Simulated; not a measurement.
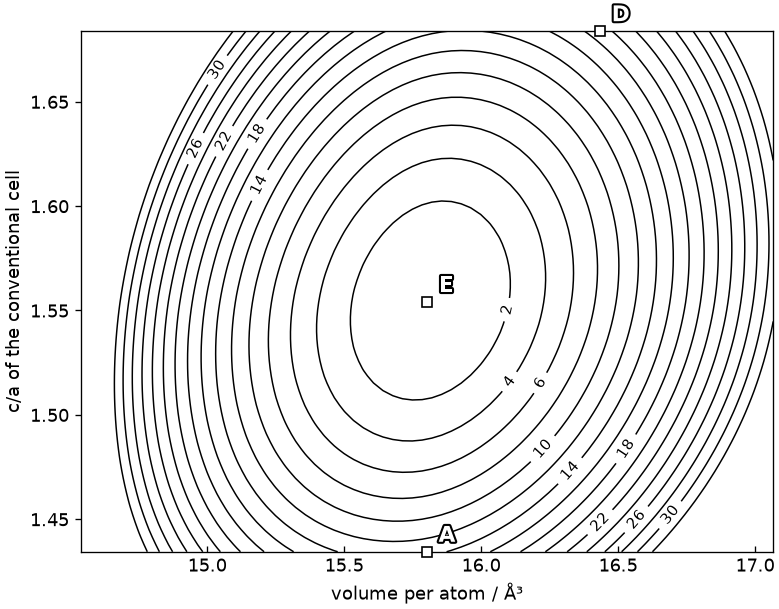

Bi2O3 (P-3m1, No. 164; 5 atoms in the cell). 
- The energy is mapped over volume and the cell's shape.
- First axis: volume per atom. Second axis: c/a of the conventional cell.
- Relaxed at each point: the atoms inside the fixed cell.
- The grid has 5 × 5 points.
- Points are written as (first, second).
- Energies are in meV/atom, from the lowest grid point.
- All numbers below come from DFT PBE, scalar-relativistic, plane waves, PAW. Settings: cutoff 520 eV, k-mesh 9×9×6 in the order of the run's cell vectors, gaussian smearing 0.05 eV, no spin polarisation.

The picture shows contour lines labelled in meV/atom (none above 32), lettered points. Between grid points the surface is interpolated.

Q: Rank the lettered points by energy, lowest first.

A: E (0.0 meV/atom), A (13.5 meV/atom), D (19.1 meV/atom).

Timing: the run behind this (5 atoms in its input) needed 18 min (wall time) on one thread of Arm Neoverse V2. The host was shared, so the time is rough. The program was a development build.
